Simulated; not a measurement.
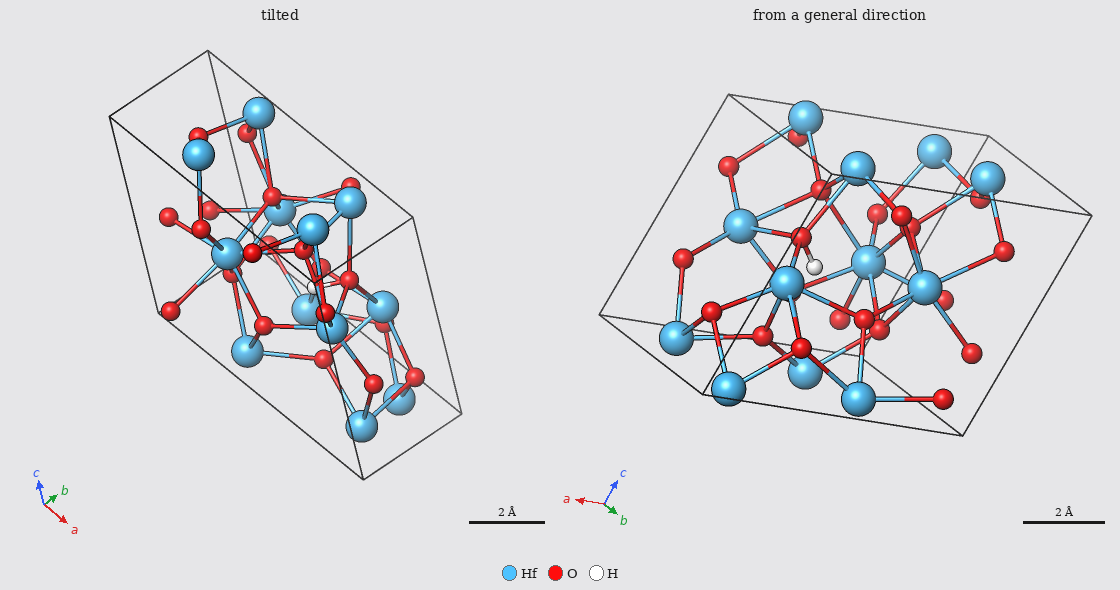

Ball-and-stick drawing of the structure, looking slightly off an axis and from a general direction. The wireframe shows the supercell. The host is HfO2, in a cell of 24 sites, and the cell carries a charge of +1.

### Which defect is modelled here, and what are its neighbours?

An interstitial hydrogen atom. It is bonded to one O at about 1.0 Å. Some metal-metal contacts may not be counted.

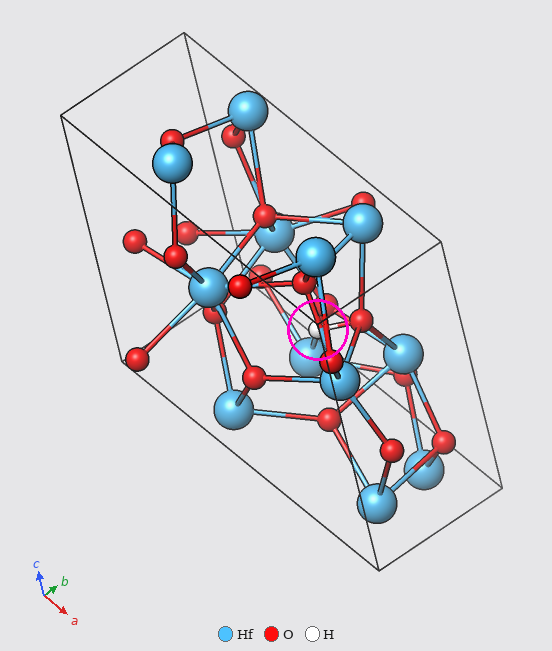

The same cell with a ring at the defect's site.

The atoms were relaxed in the host's cell with DFT PBE, scalar-relativistic, plane waves, PAW.

Cost: the PBE relaxation behind this (25 atoms in its input) took 45 s (wall time) on 4 threads of Intel Xeon 6975P-C (Granite Rapids), with a peak memory of 1.3 GiB. The machine was shared, and the program was a development build.
